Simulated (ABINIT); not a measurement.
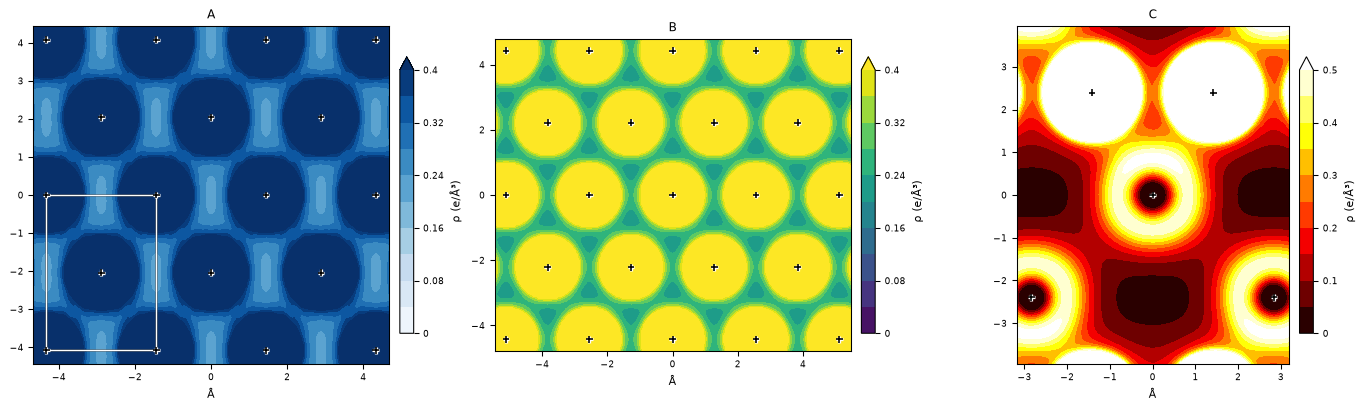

The valence pseudo-density of 3 systems, each on a plane through atoms (crosses mark nuclei in the plane).

These are results of ABINIT 10.8.3, Kohn-Sham DFT of a periodic cell, PBEsol, JTH PAW PBE v2.0, not measurements.

System 1: TePd, the (110) plane of the conventional cell. Space group P6₃/mmc.

System 2: Cu, the (111) plane of the conventional cell. Space group Fm-3m; computed pressure about −11 GPa in this cell.

```
Cu
1.0
     3.61500    0.00000    0.00000
     0.00000    3.61500    0.00000
     0.00000    0.00000    3.61500
Cu
4
Direct
  0.00000 0.00000 0.00000
  0.50000 0.50000 0.00000
  0.50000 0.00000 0.50000
  0.00000 0.50000 0.50000
```

System 3: Fe, the (101) plane of the conventional cell. Space group Im-3m; computed pressure about −28 GPa in this cell; spin-polarised.

```xyz
2
Lattice="2.8860 0.0000 0.0000 0.0000 2.8860 0.0000 0.0000 0.0000 2.8860" Properties=species:S:1:pos:R:3 pbc="T T T"
Fe    0.0000    0.0000    0.0000
Fe    1.4430    1.4430    1.4430
```

Match each panel to its system.

Answer. Panel A is system 3, Fe: the plane holds Fe. Fe–Fe (2.50 Å): ρ at the midpoint is about 0.35 e/Å³. Panel B is system 2, Cu: the plane holds Cu. Cu–Cu (2.56 Å): ρ is about 0.27 e/Å³ halfway. Panel C is system 1, TePd: the plane holds Te and Pd. Te–Pd (2.79 Å): ρ is about 0.34 e/Å³ halfway.

Run times: 3 timed runs behind this (PBEsol single point) took 8.6 to 41 s of wall time each, on one thread of Arm Neoverse V2 or Intel Xeon 6975P-C (Granite Rapids). Launch command: `abinit run.abi > log 2>&1`. The hosts were shared, so the times are rough.
